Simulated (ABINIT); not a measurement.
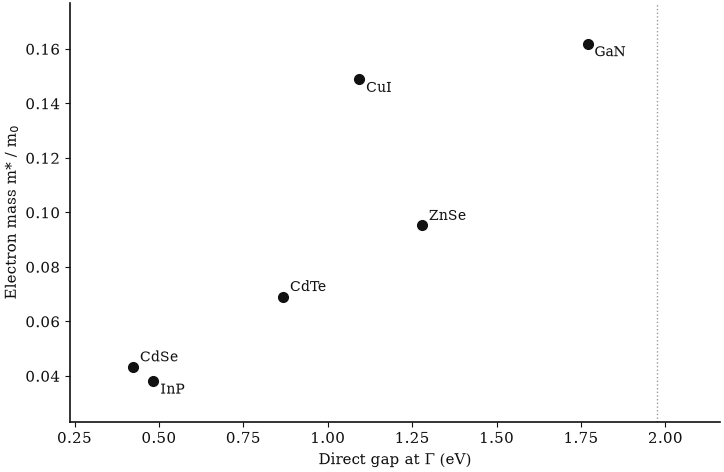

Electron mass at the conduction-band bottom at Γ (harmonic mean of the principal masses, from density-functional perturbation theory in ABINIT) against the direct gap on the same cell, functional and potentials, for zincblende compounds. No spin polarisation, no spin-orbit coupling; potentials: PseudoDojo NC SR LDA v0.4.1 standard, PseudoDojo NC SR PBE v0.4 stringent, PseudoDojo NC SR PBE v0.4.1 standard, PseudoDojo NC SR PBEsol v0.4.1 standard and SPMS NC PBE v1.0.

| compound | functional | a (Å) | gap at Γ (eV) | m*/m0 |
| --- | --- | --- | --- | --- |
| CdSe | PBEsol | 6.141 | 0.423 | 0.043 |
| InP | LDA | 5.861 | 0.484 | 0.038 |
| CdTe | PBE | 6.410 | 0.867 | 0.069 |
| CuI | PBE | 6.063 | 1.093 | 0.149 |
| ZnSe | PBE | 5.668 | 1.279 | 0.095 |
| GaN | LDA | 4.507 | 1.769 | 0.162 |

ZnS (PBEsol, a = 5.404 Å) has a gap of 1.975 eV (dotted line). Estimate its electron mass.

Answer. The two-band k·p rule m0/m* = 1 + Ep/Eg turns each pair into an energy Ep: CdSe 9.3, InP 12.2, CdTe 11.7, CuI 6.3, ZnSe 12.2 and GaN 9.2 eV, with a median of 10.5 eV. Ep varies from compound to compound, so the gap fixes the mass only roughly. With the median, m*/m0 = 1/(1 + 10.5/1.975) = 0.158. The run gives 0.161 (Ep = 10.3 eV), so the estimate is 2 % low.

This Ep is only what the two-band rule gives at this level of theory; tabulated Kane energies are larger. An understated gap makes such a mass too light. Spin-orbit coupling is left out, which matters for I, Te, In and Se. The usual form of CdSe is wurtzite, though both occur. The usual form of GaN is wurtzite.

Timing: 14 timed runs behind this (inputs of 2 atoms) took 9 s to 3.5 min of wall time each (median 49 s), on 1 to 4 threads or MPI ranks of various AMD EPYC, Arm Neoverse and Intel Xeon processors. For example: LDA single point (2 runs), 9 to 16 s each on one thread; PBEsol single point (2 runs), 30 to 51 s each on 1 to 4 threads or MPI ranks; PBE single point (3 runs), 23 s to 2 min each on one thread. Launch command of the longest: `abinit run.abi > log 2>&1`. This isn't a like-for-like benchmark. The hosts were shared with other jobs.
